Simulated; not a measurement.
System: Hg.

```
Hg
1.0
     5.85950    0.00000    0.00000
     0.00000    5.85950    0.00000
     0.00000    0.00000    3.14510
Hg
4
Direct
  0.00000 0.50000 0.25000
  0.50000 0.00000 0.75000
  0.00000 0.00000 0.00000
  0.50000 0.50000 0.50000
```

Space group I4₁/amd; a cell that goes back to a database of computed crystals (as listed there, or changed since), not necessarily the ambient phase; computed pressure about −3 GPa in this cell.

Computed with an electronic-structure code, DFT PBEsol, plane waves, PAW.

**What can the converged valence pseudo-density and electron localisation function tell about the bonding?**

Hg–Hg (3.15 Å): the density is about 0.17 e/Å³ at the midpoint; the ELF is about 0.15 at the midpoint (no shared electron pair shows on this line).

**Does the calculation give a band gap?**

It is gapless in this calculation (a metal or semimetal).

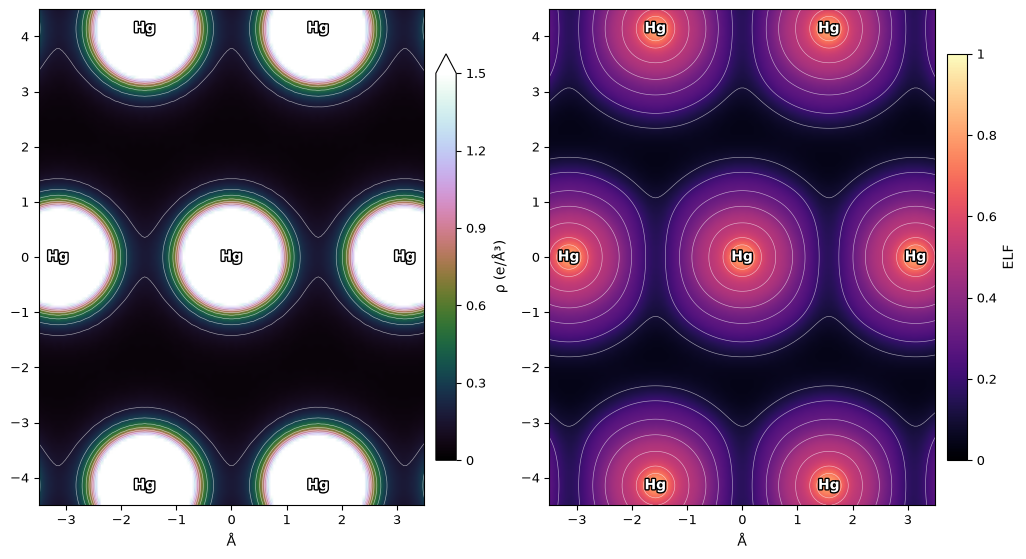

Computed valence pseudo-density and electron localisation function on the (110) plane of the conventional cell, in this order. 

Time and hardware: the run behind this (2 atoms in its input) took 13 s (wall time) on one thread of Arm Neoverse V2. The host was shared, so the time is rough. The program was a development build.
